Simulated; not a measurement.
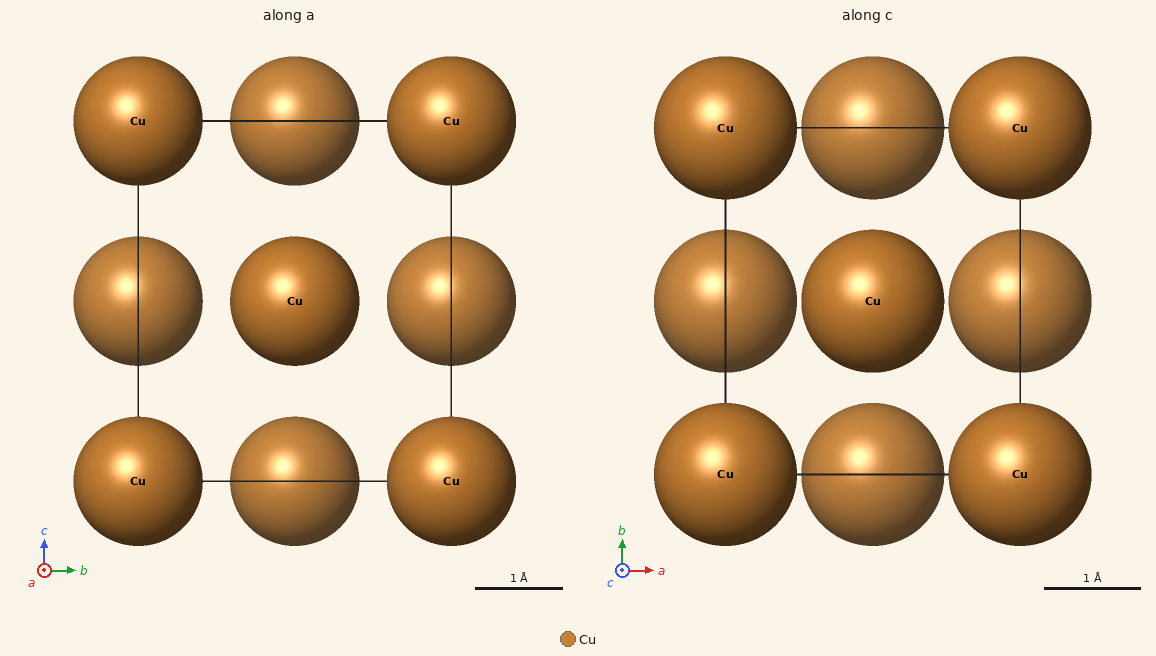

Spheres-only representation of a periodic structure, projected along the a axis and along the c axis. One conventional unit cell is framed, with atoms on its boundary repeated.

Cu, space group Fmmm (No. 69), a = 3.07 Å, b = 3.62 Å, c = 4.16 Å, α = 90.00°, β = 90.00°, γ = 90.00°.

The calculation used DFT PBEsol, scalar-relativistic, plane waves, PAW, with 420 eV cutoff, k-points about 0.14 Å⁻¹ apart, Gaussian smearing of 0.15 eV, no spin polarisation.

### Metal or not?

No gap: in this calculation bands cross the Fermi level.

### How far is the cell from zero pressure?

The computed pressure is -0.4 GPa (stretched: it would shrink). The stress isn't hydrostatic: its largest component is 14.2 GPa in size.

Starting structure: a structure as deposited in the Crystallography Open Database. The cell was then strained or its atoms displaced on purpose. It was the input of a calculation with the program.

Timing: the PBEsol single point behind this took 6.9 s (wall time) on one thread of Intel Xeon 6975P-C (Granite Rapids), with a peak memory of 0.58 GiB. The host was shared with other jobs. The program was a development build.
